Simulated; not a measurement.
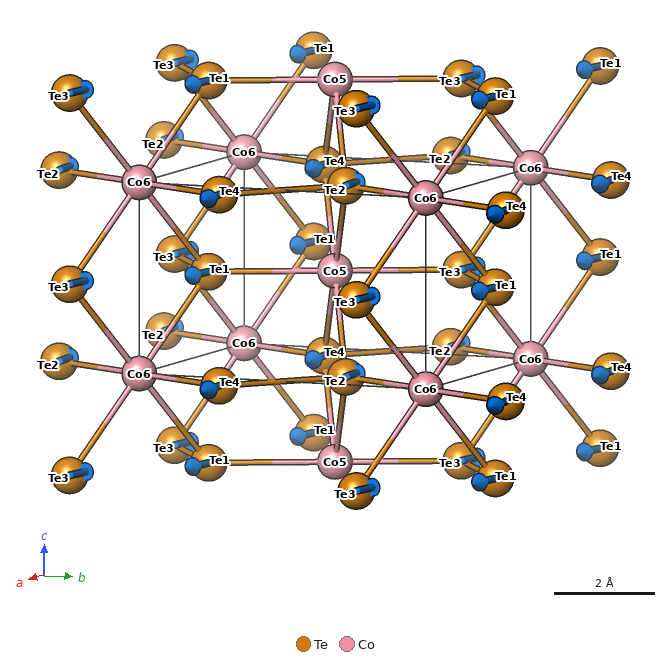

A relaxation of solid CoTe2 (set up in Pnnm). The starting structure is drawn; blue arrows show the displacements (the part carried along by the change of the cell is left out), 20 times their true length.

Style: ball-and-stick. Shown: the cell of the calculation, slightly off an axis.

The run lets cell and atoms move.

Computed with Kohn-Sham DFT of a periodic cell, PBEsol, built-in PAW.

Input file:
```yaml
crystal:
  lattice:
    - [5.301, 0.0, 0.0]
    - [0.0, 6.298, 0.0]
    - [0.0, 0.0, 3.882]
  atoms:
    - { symbol: Te, position: [0.72, 0.14, 0.5] }
    - { symbol: Te, position: [0.78, 0.64, 0.0] }
    - { symbol: Te, position: [0.28, 0.86, 0.5] }
    - { symbol: Te, position: [0.22, 0.36, 0.0] }
    - { symbol: Co, position: [0.5, 0.5, 0.5], spin: 2.0 }
    - { symbol: Co, position: [0.0, 0.0, 0.0], spin: 2.0 }
hamiltonian:
  xc: pbesol
  pseudopotentials: { kind: paw }
magnetization:
  spin_polarized: true
kpoints:
  mp_grid: { grid: [5, 4, 7] }
scf:
  occupations: { method: fermi_dirac, width: 0.05 }
output:
  forces: true
  stress: true
relax:
  f_tol: 0.01
  max_steps: 40
  cell: { stress_tol: 0.05 }
```

Launched with:
```bash
dft run input.yaml --threads 2 --pin off --max-ram 5632MiB --backend cpu --events-out ev --progress --plain --runs-dir out
```

> What happened in the run?

The energy falls by 14.5 meV per atom in 2 accepted moves (5 points after the start). Largest force component: 0.43 eV/Å at the start, 0.00038 eV/Å at the end. The pressure goes from −2.92 to −0.01 GPa. The line search rejected the trial steps at points 1, 3 of the run. At 1 point the geometry stayed and the basis and grid were re-selected for the new cell (energy shift of 0.2 meV per atom at most each time). The largest moves relative to the cell, 0.051 Å, are those of Te1, Te2, Te3 and Te4. Te1 goes along +a. Co stays in place. Cell: a 5.301 → 5.265 Å (−0.7 %), b 6.298 → 6.183 Å (−1.8 %), c 3.882 → 3.861 Å (−0.5 %). Volume −3.0 %. Among the contacts that change: Te1–Co6 2.598 → 2.549 Å, Te1–Te3 2.924 → 2.969 Å, Te1–Co5 2.550 → 2.537 Å. Among the angles between lasting bonds that change: Te1–Te3–Co5 99.9° → 97.0°. The space group stays Pnnm (No. 58). At step 1 the optimiser overshot: the energy rose above the start, and later steps came back. The program noted that the starting moments weren't kept. The run took 2.3 min on 2 threads of Intel(R) Xeon(R) Platinum 8488C (Sapphire Rapids), on a shared host, peak memory 0.78 GiB.

Limits of the set-up: only the magnetic order of this start and cell was tried (total moment 0.0 μB per cell).
